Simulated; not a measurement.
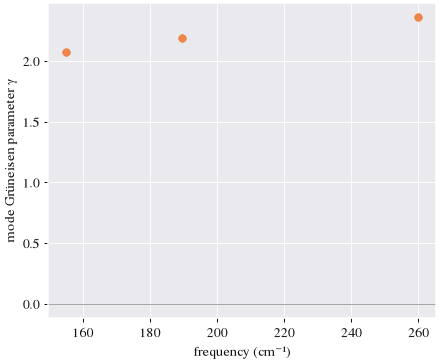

The plot gives the computed mode Grüneisen parameters against frequency for Cu₃Pd, space group Pm-3m (No. 221).

The given structure:
```xyz
4
Lattice="3.6127 0.0000 0.0000 0.0000 3.6127 0.0000 0.0000 0.0000 3.6127" Properties=species:S:1:pos:R:3 pbc="T T T"
Cu    0.0000    1.8064    1.8064
Cu    1.8064    0.0000    1.8064
Cu    1.8064    1.8064    0.0000
Pd    0.0000    0.0000    0.0000
```

Calculation: mode Grüneisen parameters, minus d ln(frequency) over d ln(volume), from cells at 0.98 and 1.02 times the rest volume with shape and atoms relaxed, modes matched by rank; plane waves with PAW datasets, Γ-centred k mesh. Level: LDA, no spin polarisation.

wave cutoff 420 eV; k mesh 12×12×12; occupations Fermi–Dirac; smearing width 0.15 eV; phonon method linear response; q mesh 1×1×1.

Question: What range do the mode Grüneisen parameters cover, and does any mode soften under pressure?

Answer: They run from 2.07 to 2.36; none is negative, so every mode shown stiffens under compression.

Caveats: metal sensitive to the k mesh.

Wall times: LDA single point (2 runs, 4 atoms), 8.2 to 11 s each; LDA cell relaxation (4 atoms), 39 s; LDA phonon run (3 runs), 5.1 to 6.6 min each. They ran on one thread of Arm Neoverse V1 or Arm Neoverse V2. The times give a sense of scale, and aren't a controlled comparison. The hosts were shared, so the times are rough. The program was a development build.
